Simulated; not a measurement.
## Single-point calculation of GaP (part 1 of 2)

The run: single-point calculation of GaP (32 atoms in the cell). Method and program: DFT PBE, scalar-relativistic, plane waves, PAW, no spin polarisation.

The structure derives from a Materials Project entry. It belongs to a series of runs on one base structure; here: the perfect crystal in a cell of 32 atoms.

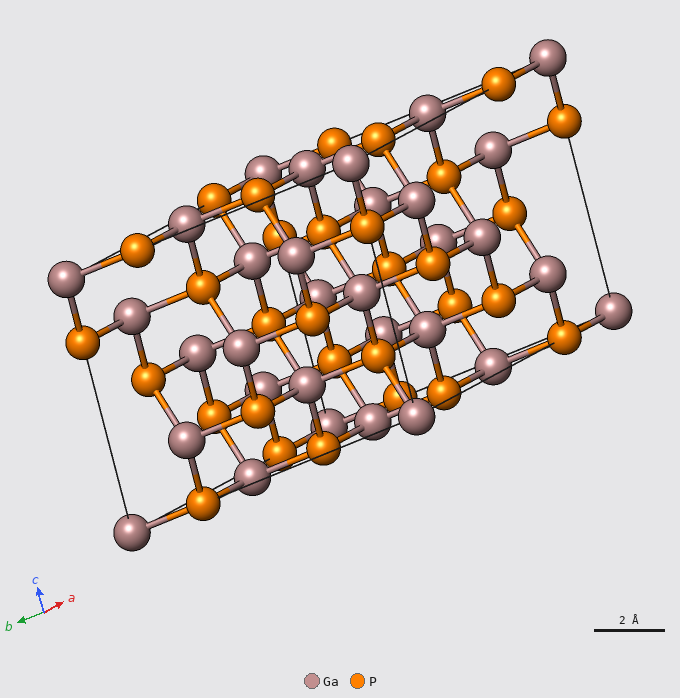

*The input geometry (ball-and-stick view of the cell of the calculation, seen at an oblique angle).*

Summary

| quantity | value |
| --- | --- |
| outcome | converged |
| space group (tolerance 0.01 Å) | F-43m (216) |
| electrons treated | 288 |
| free energy | −72632.9504 eV |
| Fermi energy | 7.504 eV |
| gap on the k-point mesh | 1.58 eV |
| pressure | 0.04 GPa |
| largest force (length of the vector) | under 0.001 eV/Å |
| hardware | 4 threads of Arm Neoverse V1, 24 GiB of memory available, shared host |
| wall time | 24 s (CPU time 84 s) |
| peak memory | 2.1 GiB |

Input
```yaml
crystal:
  lattice:
    - [5.5051169748, 5.5051169748, -5.5051169748]
    - [-5.5051169748, -5.5051169748, -5.5051169748]
    - [-5.5051169748, 5.5051169748, 5.5051169748]
  atoms:
    - { symbol: Ga, position: [0.25, 0.5, 0.25] }
    - { symbol: Ga, position: [0.5, 0.25, 0.25] }
    - { symbol: Ga, position: [0.75, 0.0, 0.25] }
    - { symbol: Ga, position: [0.75, 0.5, 0.75] }
    - { symbol: Ga, position: [0.0, 0.5, 0.5] }
    - { symbol: Ga, position: [0.25, 0.25, 0.5] }
    - { symbol: Ga, position: [0.5, 0.0, 0.5] }
    - { symbol: Ga, position: [0.75, 0.75, 0.5] }
    - { symbol: Ga, position: [1.0, 0.75, 0.25] }
    - { symbol: Ga, position: [0.5, 0.5, 0.0] }
    - { symbol: Ga, position: [0.75, 0.25, 0.0] }
    - { symbol: Ga, position: [0.0, 0.25, 0.75] }
    - { symbol: Ga, position: [0.25, 1.0, 0.75] }
    - { symbol: Ga, position: [0.5, 0.75, 0.75] }
    - { symbol: Ga, position: [0.0, 0.0, 0.0] }
    - { symbol: Ga, position: [0.25, 0.75, 0.0] }
    - { symbol: P, position: [0.25, 0.5, 0.0] }
    - { symbol: P, position: [0.5, 0.25, 0.0] }
    - { symbol: P, position: [0.75, 0.0, 0.0] }
    - { symbol: P, position: [0.75, 0.5, 0.5] }
    - { symbol: P, position: [0.0, 0.5, 0.25] }
    - { symbol: P, position: [0.25, 0.25, 0.25] }
    - { symbol: P, position: [0.5, 0.0, 0.25] }
    - { symbol: P, position: [0.75, 0.75, 0.25] }
    - { symbol: P, position: [0.0, 0.75, 0.0] }
    - { symbol: P, position: [0.5, 0.5, 0.75] }
    - { symbol: P, position: [0.75, 0.25, 0.75] }
    - { symbol: P, position: [0.0, 0.25, 0.5] }
    - { symbol: P, position: [0.25, 0.0, 0.5] }
    - { symbol: P, position: [0.5, 0.75, 0.5] }
    - { symbol: P, position: [0.0, 0.0, 0.75] }
    - { symbol: P, position: [0.25, 0.75, 0.75] }
basis:
  ecutwfc: 420
  xc_grid: 2
kpoints:
  mp_grid: { grid: [3, 3, 3], shift: [0.0, 0.0, 0.0] }
hamiltonian:
  xc: pbe
scf:
  occupations: { method: gaussian, width: 0.01 }
output:
  forces: true
  stress: true
  eigenvalues: true
  write_density: true
  write_potential: true
  elf: true
  volumetric_format: npy
```

Launched with:
```bash
dft run input.yaml --threads 4 --pin off --max-ram 8192MiB --backend cpu --events-out ev --progress --plain --runs-dir out
```

Output
```
Engine: dft, aarch64-unknown-linux-gnu
Pseudopotentials: kind: paw
Pseudopotential: Ga, paw, valence charge 13, recommended cutoff 420 eV (normal), Ga.paw
Pseudopotential: P, paw, valence charge 5, recommended cutoff 420 eV (normal), P.paw
Functional definition: PBE
  parameter kappa = 0.804
  parameter beta = 0.06672455060314922
  exchange = pbe_x(kappa = kappa, mu = beta*pi^2/3)
  correlation = pbe_c(beta = beta)
Crystal: 32 atoms, lattice volume = 667.359 Å³
Basis set: ecut = 420 eV, 13067 PW (Γ), exchange–correlation on 128×128×128 points (8 copies of the dense FFT grid, shifted against one another)
Bands: 176, of which v1, the nominal top of the filled ones, is band 144 counted from 1 (143 counted from 0)
Symmetry: 384 space group operations
Space group: F-43m (ITA 216), of the structure as read, at distance tolerance 8.7e-5 Å
k-points: 4 of 27 (time reversal used)
Non-local potential: Ga, projectors of the file, l = 0: 2, l = 1: 2, l = 2: 3, l = 3: 1
Non-local potential: P, projectors of the file, l = 0: 2, l = 1: 2, l = 2: 2
PAW form: soft (Blöchl's): semilocal exchange-correlation on the pseudo side does not see the compensation charge
PAW one-centre angular grid: Ga, 590 points (default); XC on 64 Gauss nodes
PAW one-centre angular grid: P, 110 points (default); XC on 64 Gauss nodes
Initial density: superposition of atomic densities (neutral atoms: chi_scale 0, normalization atom), corrected by the library's trained network
Initial wavefunctions: pseudopotential atomic-orbital guess
Functional: x = pbe(κ = 0.804, μ = 0.2195149727645171), c = pbe(β = 0.06672455060314922)
SCF iter   1: F=—  HF=-72632.981010 eV  |F-HF|=—  |Δ(HF+E_count)|=         —  Δρ=1.42e-3  dr2=2.26e-2  ethr=1.77e-3  ⟨swp⟩=7.5  Hψ=2791  notcnv=0  defer=38
preconditioner: auto → Resta (q_TF=auto, 2.372 Å⁻¹)  ε∞=4.1  [insulator: Δε(μ)=1.580 eV  Ē_g=13.797 eV  σ=0.010 eV  W_gap=1.00  n_scr=140 (ndim 8)  ℏωp=24.4 eV  f_vac=0.015  D(μ)=0.00/eV (n_scr^D=0)  ε∞_Penn≈4.1]
SCF iter   2: F=—  HF=-72632.949237 eV  |F-HF|=—  |Δ(HF+E_count)|=   3.18e-2  Δρ=9.49e-4  dr2=7.07e-3  ethr=7.85e-6  ⟨swp⟩=3.0  Hψ=1516  notcnv=0  defer=105
SCF iter   3: F=—  HF=-72632.949348 eV  |F-HF|=—  |Δ(HF+E_count)|=   1.11e-4  Δρ=4.09e-4  dr2=1.89e-3  ethr=2.46e-6  ⟨swp⟩=2.0  Hψ=1198  notcnv=0  defer=105
SCF iter   4: F=—  HF=-72632.950058 eV  |F-HF|=—  |Δ(HF+E_count)|=   7.11e-4  Δρ=1.61e-4  dr2=1.94e-4  ethr=6.57e-7  ⟨swp⟩=2.0  Hψ=874  notcnv=0  defer=105
SCF iter   5: F=—  HF=-72632.950153 eV  |F-HF|=—  |Δ(HF+E_count)|=   9.47e-5  Δρ=3.65e-5  dr2=1.13e-5  ethr=6.72e-8  ⟨swp⟩=2.0  Hψ=1175  notcnv=0  defer=105
SCF iter   6: F=—  HF=-72632.950433 eV  |F-HF|=—  |Δ(HF+E_count)|=   2.80e-4  Δρ=6.19e-6  dr2=1.65e-7  ethr=3.91e-9  ⟨swp⟩=3.0  Hψ=1216  notcnv=0  defer=105
SCF iter   7: F=-72632.950434 eV  HF=-72632.950434 eV  |F-HF|=5.11e-9  |Δ(HF+E_count)|=   4.11e-7  Δρ=1.83e-6  dr2=1.07e-8  ethr=3.47e-11  ⟨swp⟩=16.2  Hψ=5447  notcnv=0
SCF 1 converged in 7 iterations: F = -72632.950434 eV  dr2 = 1.07e-8
  greatest PAW one-centre occupation: 0.994 electrons in one spin orbital (limit 2), on the Ga atom at site 15 (counted from 0), in its partial waves of l = 2
SCF converged after 7 iterations
Free energy (F): -72632.950434 eV
Harris-Foulkes:  -72632.950434 eV  (|F-HF|=5.11e-9)
Internal energy: -72632.950434 eV  (E = F + TS)
E sigma→0 (E₀):  -72632.950434 eV
Fermi energy:    7.503543 eV
--- Per-component energies (eV) ---
  E_band       = -1018.996820
  E_kinetic    = 2966.067667
  E_local      = -35526.818430  (includes V_loc(G=0)·N_el)
  E_nonlocal   = 7341.132702
  E_hartree    = 16402.302426
  E_xc         = -2084.993893
  E_vxc        = -1894.573415  (∫ρ·V_xc dr)
  E_paw        = -40936.687137  (= ΣΔE_a)
  E_vpaw       = -6709.432235  (= ΣTr[D̂ρ^β])
  E_aug_tail   = -0.001381  (compensation charges beyond the density's cutoff)
  E_ewald      = -20793.952388
  E_smearing   = -0.000000  (= −TS)
  E_closure    = 0.000000  (closes the sum)
  Σ components = -72632.950434   (vs F -72632.950434, Δ=0.00e0)
--- Forces (eV/Å), atoms counted from 1 ---
  atom   1  Ga     0.00000000    -0.00000000     0.00000000
  atom   2  Ga     0.00000000    -0.00000000     0.00000000
  atom   3  Ga     0.00000000    -0.00000000    -0.00000000
  atom   4  Ga     0.00000000    -0.00000000    -0.00000000
  atom   5  Ga     0.00000000    -0.00000000    -0.00000000
  atom   6  Ga     0.00000000    -0.00000000    -0.00000000
  atom   7  Ga     0.00000000    -0.00000000    -0.00000000
  atom   8  Ga     0.00000000    -0.00000000     0.00000000
  atom   9  Ga     0.00000000    -0.00000000    -0.00000000
  atom  10  Ga     0.00000000    -0.00000000     0.00000000
  atom  11  Ga     0.00000000    -0.00000000    -0.00000000
  atom  12  Ga     0.00000000    -0.00000000    -0.00000000
  atom  13  Ga     0.00000000    -0.00000000     0.00000000
  atom  14  Ga     0.00000000    -0.00000000     0.00000000
  atom  15  Ga     0.00000000    -0.00000000    -0.00000000
  atom  16  Ga     0.00000000    -0.00000000     0.00000000
  atom  17  P     -0.00000000     0.00000000    -0.00000000
  atom  18  P     -0.00000000     0.00000000    -0.00000000
  atom  19  P     -0.00000000     0.00000000    -0.00000000
  atom  20  P     -0.00000000     0.00000000    -0.00000000
  atom  21  P     -0.00000000    -0.00000000     0.00000000
  atom  22  P     -0.00000000     0.00000000    -0.00000000
  atom  23  P     -0.00000000     0.00000000    -0.00000000
  atom  24  P     -0.00000000     0.00000000    -0.00000000
  atom  25  P     -0.00000000     0.00000000    -0.00000000
  atom  26  P     -0.00000000     0.00000000    -0.00000000
  atom  27  P     -0.00000000     0.00000000    -0.00000000
  atom  28  P     -0.00000000    -0.00000000    -0.00000000
  atom  29  P     -0.00000000     0.00000000    -0.00000000
  atom  30  P     -0.00000000     0.00000000    -0.00000000
  atom  31  P     -0.00000000     0.00000000    -0.00000000
  atom  32  P     -0.00000000     0.00000000    -0.00000000
  max |Σ_I F_I| component: 5.72e-17 eV/Å
--- Stress (GPa, compression-positive) ---
        0.036081       0.000000       0.000000
       -0.000000       0.036081      -0.000000
       -0.000000      -0.000000       0.036081
  P = ⅓ Tr σ = 0.0361 GPa (0.361 kbar)
--- Band table (eV) ---
  k-point 0: bands = ["-7.8780", "-7.8780", "-7.8780", "-7.8393", "-7.8393", "-7.8393", "-7.8393", "-7.8393", "-7.8393", "-7.8393", "-7.8393", "-7.8393", "-7.8393", "-7.8393", "-7.8393", "-7.7708", "-7.7708", "-7.7708", "-7.7442", "-7.7442", "-7.7442", "-7.7442", "-7.7442", "-7.7442", "-7.7442", "-7.7442", "-7.7442", "-7.7442", "-7.7442", "-7.7442", "-7.7402", "-7.7402", "-7.7402", "-7.7402", "-7.7402", "-7.7402", "-7.7402", "-7.7402", "-7.7402", "-7.7402",
      "-7.7402", "-7.7402", "-7.7116", "-7.7116", "-7.7116", "-7.7114", "-7.7114", "-7.7114", "-7.7114", "-7.7114", "-7.7114", "-7.6811", "-7.6811", "-7.6811", "-7.6811", "-7.6811", "-7.6811", "-7.6811", "-7.6811", "-7.6811", "-7.6811", "-7.6811", "-7.6811", "-7.6800", "-7.6800", "-7.6782", "-7.6782", "-7.6782", "-7.6782", "-7.6782", "-7.6782", "-7.6782", "-7.6782", "-7.6782", "-7.6782", "-7.6782", "-7.6782", "-7.6603", "-7.6603", "-7.6603",
      "-5.5587", "-3.7582", "-3.7582", "-3.7582", "-3.7582", "-3.7582", "-3.7582", "-3.7582", "-3.7582", "-3.7582", "-3.7582", "-3.7582", "-3.7582", "-2.7302", "-2.7302", "-2.7302", "0.0974", "0.0974", "0.0974", "1.3923", "1.3923", "1.3923", "1.3923", "1.3923", "1.3923", "1.3923", "1.3923", "1.3923", "1.3923", "1.3923", "1.3923", "3.4492", "3.4492", "3.4492", "3.4492", "3.4492", "3.4492", "3.4492", "3.4492", "3.4492",
      "3.4492", "3.4492", "3.4492", "4.1320", "4.1320", "4.1320", "4.1320", "4.1320", "4.1320", "5.5583", "5.5583", "5.5583", "5.5583", "5.5583", "5.5583", "5.5583", "5.5583", "5.5583", "5.5583", "5.5583", "5.5583", "6.7120", "6.7120", "6.7120", "8.2950", "8.4294", "8.4294", "8.4294", "8.5615", "8.5615", "8.5615", "9.8238", "9.8238", "9.8238", "9.8238", "9.8238", "9.8238", "9.8238", "9.8238", "9.8238",
      "9.8238", "9.8238", "9.8238", "10.6049", "10.6049", "10.6049", "12.3310", "12.3310", "12.3310", "12.3310", "12.3310", "12.3310", "12.3310", "12.3310", "12.3310", "12.3310"]
```
